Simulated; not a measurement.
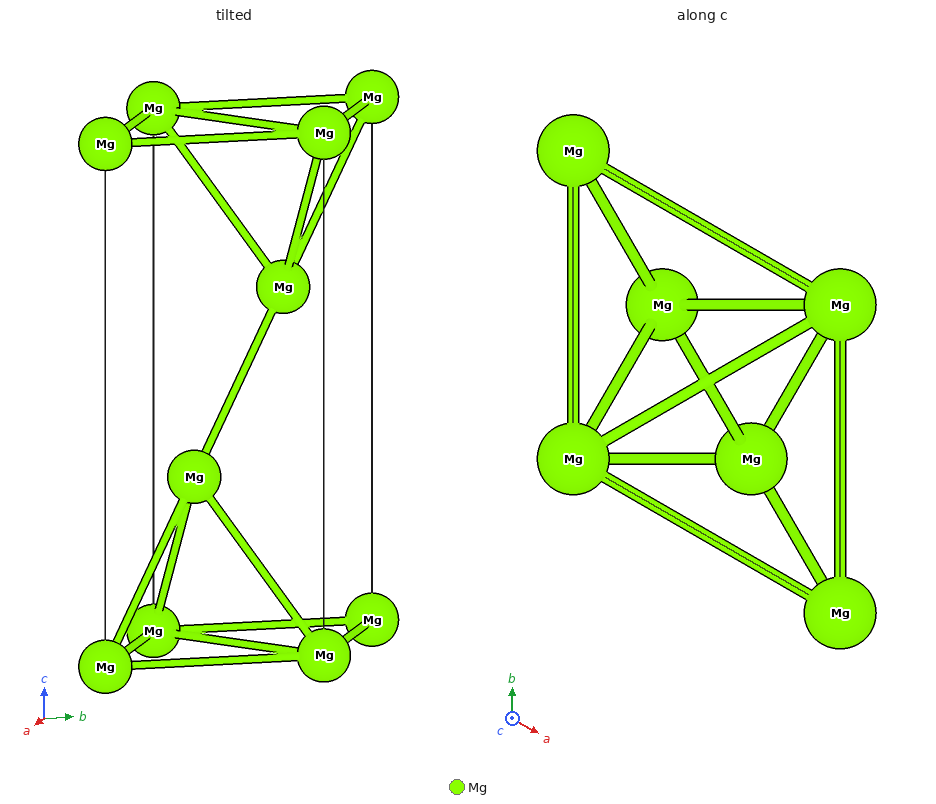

The crystal in a ball-and-stick representation, seen slightly off an axis and along the c axis. The box is the conventional unit cell; atoms on or close to its faces, edges and corners are drawn wherever they repeat.

Mg, space group R-3m (No. 166), a = 3.24 Å, b = 3.24 Å, c = 7.48 Å, α = 90.00°, β = 90.00°, γ = 120.00°.

The numbers come from an electronic-structure code, DFT PBE, scalar-relativistic, plane waves, PAW, using cutoff 420 eV, k-points about 0.16 Å⁻¹ apart, Gaussian smearing of 0.1 eV, no spin polarisation.

### Is it conducting or gapped at this level?

No gap: in this calculation bands cross the Fermi level.

### Give the pressure and its sign.

The computed pressure is 0.8 GPa (compressed: it would expand).

It derives from a structure listed in the Materials Project. The cell was then strained or its atoms displaced on purpose. An electronic-structure calculation with the program was run on it.

The PBE single point behind this took 6.2 s (wall time) on one thread (processor not recorded). The program was a development build.
